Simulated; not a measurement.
## MgBr$_{2}$: 5 runs along one coordinate

System: MgBr$_{2}$ (3 atoms in the cell).
Method: DFT PBEsol, scalar-relativistic, plane waves, PAW, no spin polarisation.

The 5 runs differ only in the geometry, by a shift of atoms along one path in a fixed cell. The shift s is measured from run 3: Br2 moves along the Cartesian direction (0.00, 0.00, 1.00). The structure derives from an entry of the Crystallography Open Database.

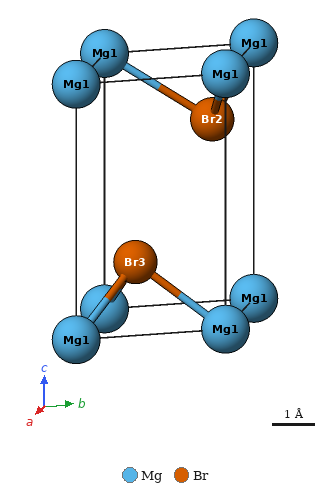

Figure 1. The structure of run 3 (ball-and-stick view of the cell of the calculation, set on other vectors, seen slightly off an axis; atoms are numbered from 1 in the order of the input). An atom can appear more than once, as a periodic image.

**Input of run 3**
```yaml
crystal:
  lattice:
    - [3.8100013907, 0.0, 0.0]
    - [-1.9050006953, 3.2995579928, 0.0]
    - [0.0, 0.0, 6.26]
  atoms:
    - { symbol: Mg, position: [0.0, 0.0, 0.0] }
    - { symbol: Br, position: [0.2152231402, 0.6666666667, 0.25] }
    - { symbol: Br, position: [0.6666666667, 0.3333333333, 0.75] }
basis:
  ecutwfc: 420
kpoints:
  mp_grid: { grid: [6, 6, 4] }
hamiltonian:
  xc: pbesol
scf:
  occupations: { method: gaussian, width: 0.05 }
output:
  forces: true
  stress: true
  eigenvalues: true
```

Command:
```bash
dft run input.yaml --threads 1 --pin off --max-ram 2560MiB --backend cpu --events-out ev --progress --plain --runs-dir out
```

Lattice vectors (Å) and fractional positions of run 3:
```
   3.810001    0.000000    0.000000
  -1.905001    3.299558    0.000000
   0.000000    0.000000    6.260000
Mg  0.000000  0.000000  0.000000
Br  0.215223  0.666667  0.250000
Br  0.666667  0.333333  0.750000
```

Run 4 differs from it as follows:
```diff
-    - { symbol: Br, position: [0.2152231402, 0.6666666667, 0.25] }
+    - { symbol: Br, position: [0.2152231402, 0.6666666667, 0.285942492] }
```

**Results, with one run withheld**

| run | shift s of Br2 (Å) | free energy per atom, from the lowest run given (meV) | pressure (GPa) | gap on the mesh (eV) | force along the path (eV/Å) |
| --- | --- | --- | --- | --- | --- |
| 1 | −0.4500 | 274.63 | 8.73 | 3.97 | 3.599 |
| 2 | −0.2250 | 73.14 | 4.02 | 4.07 | 1.793 |
| 3 | 0.0000 | 0.00 | 0.58 | 3.87 | 0.210 |
| 4 | 0.2250 | ? | ? | ? | ? |
| 5 | 0.4500 | 144.35 | −2.70 | 2.45 | −1.906 |

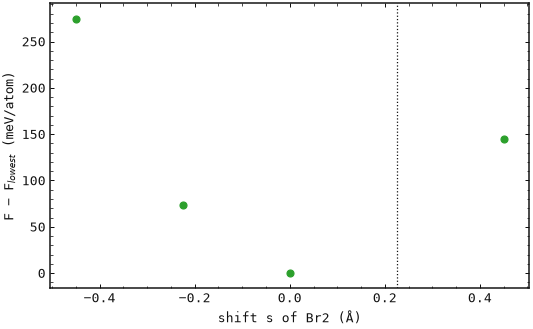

Figure 2. Free energy per atom of the runs given; the dotted line marks run 4.

Fit the runs given and predict run 4.

A quadratic polynomial in the coordinate, fitted to the 4 runs given, misses them by at most 6.87 meV per atom. With x = s + 0.0563, it reads F = 6.1311 − 259.81 x + 1055.7 x² (meV per atom). At run 4 it gives 16.58 meV per atom, and the run itself gives 32.67. The slope of the fit gives a force −dF/ds of −1.002 eV/Å along the path (summed over the atoms that move), and the printed forces give −1.020 eV/Å. The fit has its minimum at s = 0.0668 Å. The fit misses that run by 16.09 meV per atom. The gap on the mesh lies between 2.45 eV (run 5) and 4.07 eV (run 2); run 4 has 3.21 eV. These are gaps of this functional on this mesh, which can miss the band edges; they aren't the measured gap.

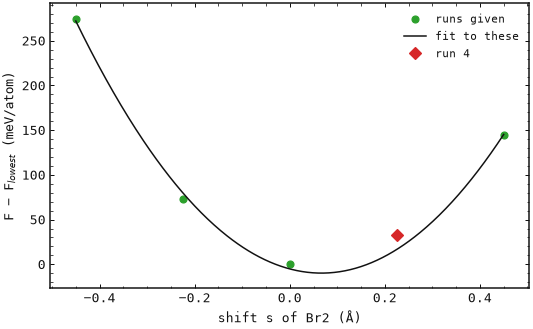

Figure 3. The fit and the withheld run.

**Output, shortened to warnings, some set-up lines, iterations and results (run 4)**
```
Basis set: ecut = 420 eV, 1521 PW (Γ), exchange–correlation on 54×54×90 points (8 copies of the dense FFT grid, shifted against one another)
Symmetry: 1 space group operations
k-points: 76 of 144 (time reversal used)
Initial density: superposition of atomic densities (neutral atoms: chi_scale 0, normalization atom), corrected by the library's trained network
[...]
SCF iter   1: F=—  HF=-7389.202020 eV  |F-HF|=—  |Δ(HF+E_count)|=         —  Δρ=2.09e-3  dr2=4.22e-3  ethr=1.77e-3  ⟨swp⟩=7.7  Hψ=7077  notcnv=0
SCF iter   2: F=—  HF=-7389.200967 eV  |F-HF|=—  |Δ(HF+E_count)|=   1.05e-3  Δρ=1.07e-3  dr2=1.17e-3  ethr=1.76e-5  ⟨swp⟩=2.2  Hψ=2658  notcnv=0
SCF iter   3: F=—  HF=-7389.200905 eV  |F-HF|=—  |Δ(HF+E_count)|=   6.24e-5  Δρ=2.44e-4  dr2=4.01e-5  ethr=4.87e-6  ⟨swp⟩=2.1  Hψ=1714  notcnv=0
SCF iter   4: F=—  HF=-7389.200908 eV  |F-HF|=—  |Δ(HF+E_count)|=   2.82e-6  Δρ=7.56e-5  dr2=5.99e-6  ethr=1.67e-7  ⟨swp⟩=2.3  Hψ=1806  notcnv=0
SCF iter   5: F=—  HF=-7389.200911 eV  |F-HF|=—  |Δ(HF+E_count)|=   3.63e-6  Δρ=1.42e-5  dr2=2.87e-7  ethr=2.50e-8  ⟨swp⟩=2.0  Hψ=1697  notcnv=0
SCF iter   6: F=-7389.200912 eV  HF=-7389.200912 eV  |F-HF|=2.81e-8  |Δ(HF+E_count)|=   2.72e-7  Δρ=4.28e-6  dr2=1.78e-8  ethr=4.17e-10  ⟨swp⟩=6.9  Hψ=6227  notcnv=0
SCF 1 converged in 6 iterations: F = -7389.200912 eV  dr2 = 1.78e-8
SCF converged after 6 iterations
Free energy (F): -7389.200912 eV
Harris-Foulkes:  -7389.200912 eV  (|F-HF|=2.81e-8)
Internal energy: -7389.200912 eV  (E = F + TS)
E sigma→0 (E₀):  -7389.200912 eV
Fermi energy:    4.963778 eV
--- Per-component energies (eV) ---
  E_band       = -397.919163
  E_kinetic    = 342.458558
  E_local      = -2262.656156  (includes V_loc(G=0)·N_el)
  E_nonlocal   = 237.243631
  E_hartree    = 790.760233
  E_xc         = -551.832114
  E_vxc        = -245.037549  (∫ρ·V_xc dr)
  E_paw        = -4687.636153  (= ΣΔE_a)
  E_vpaw       = -51.448784  (= ΣTr[D̂ρ^β])
  E_aug_tail   = -0.000004  (compensation charges beyond the density's cutoff)
  E_ewald      = -1257.782311
  E_core_change = 0.243403  (= ΣΔE_core)
  E_smearing   = -0.000000  (= −TS)
  E_closure    = 0.000000  (closes the sum)
  Σ components = -7389.200912   (vs F -7389.200912, Δ=0.00e0)
--- Forces (eV/Å), atoms counted from 1 ---
  atom   1  Mg    -0.25299272     0.18354787     0.30982283
  atom   2  Br     0.40980852    -0.12779236    -1.02028761
  atom   3  Br    -0.15680431    -0.05575819     0.71041573
  max |Σ_I F_I| component: 4.90e-5 eV/Å
--- Stress (GPa, compression-positive) ---
       -0.743987       0.631244       1.134332
        0.631245      -1.010701      -0.622365
        1.134332      -0.622365      -3.118078
  P = ⅓ Tr σ = -1.6243 GPa (-16.243 kbar)
```

Cost: 5 timed runs behind this (PBEsol single point; inputs of 3 atoms) took 10 to 11 s of wall time each (median 11 s), on one thread of Arm Neoverse V1. The hosts were shared with other jobs. The program was a development build.
